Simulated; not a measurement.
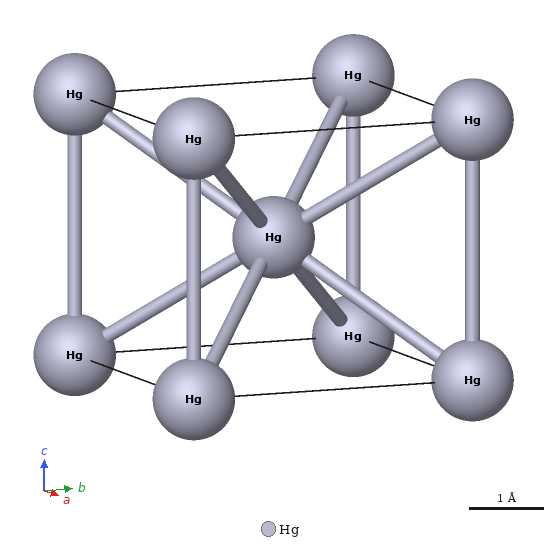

The starting point is a symmetric starting cell of Hg. Style: ball-and-stick. Shown: the conventional cell (2 times the calculation's cell), slightly off an axis. Lengths and directions refer to the drawn axes.

Computed with DFT PBE, scalar-relativistic, plane waves, PAW. Set-up: plane-wave cutoff 420 eV; k-point mesh 16 × 16 × 16; occupations gaussian; smearing width 0.1 eV; no spin polarisation.

The variant: The cell is strained by +1.4 % along c and +2.9 % across it (volume +7.5 %), the atoms keeping their fractional coordinates. No relaxation follows. The starting cell wasn't computed here and needn't be at equilibrium, so the pressure needn't be due to the change alone.

Input
```yaml
crystal:
  lattice:
    - [-2.130544033, 2.130544033, 1.8282105152]
    - [2.130544033, -2.130544033, 1.8282105152]
    - [2.130544033, 2.130544033, -1.8282105152]
  atoms:
    - { symbol: Hg, position: [0.0, 0.0, 0.0] }
basis:
  ecutwfc: 420
kpoints:
  mp_grid: { grid: [16, 16, 16] }
hamiltonian:
  xc: pbe
scf:
  occupations: { method: gaussian, width: 0.1 }
output:
  forces: true
  stress: true
  eigenvalues: true
```

Run as
```bash
dft run input.yaml --threads 1 --pin off --max-ram 1331MiB --backend cpu --events-out ev --progress --plain --runs-dir out
```

### What is the effect?

Among the bonded contacts that change: Hg–Hg 3.437 → 3.524 Å, Hg–Hg 3.605 → 3.656 Å. The space group stays I4/mmm (No. 139). The pressure is −0.5 GPa (not all of it need come from the change, since the unchanged cell can be under pressure at this level too). The principal stresses (compression positive) are −0.4 GPa along c and −0.6 GPa across it. All forces vanish by symmetry.

Drawn alike, the variant:

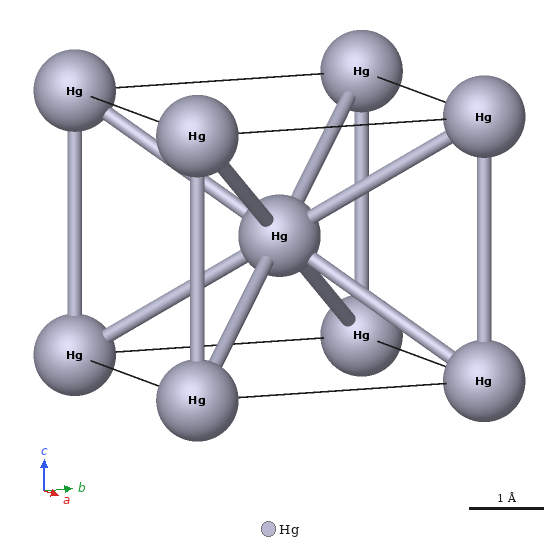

Timing: the PBE single point behind this needed 15 s (wall time) on one thread (processor not recorded). The program was a development build.
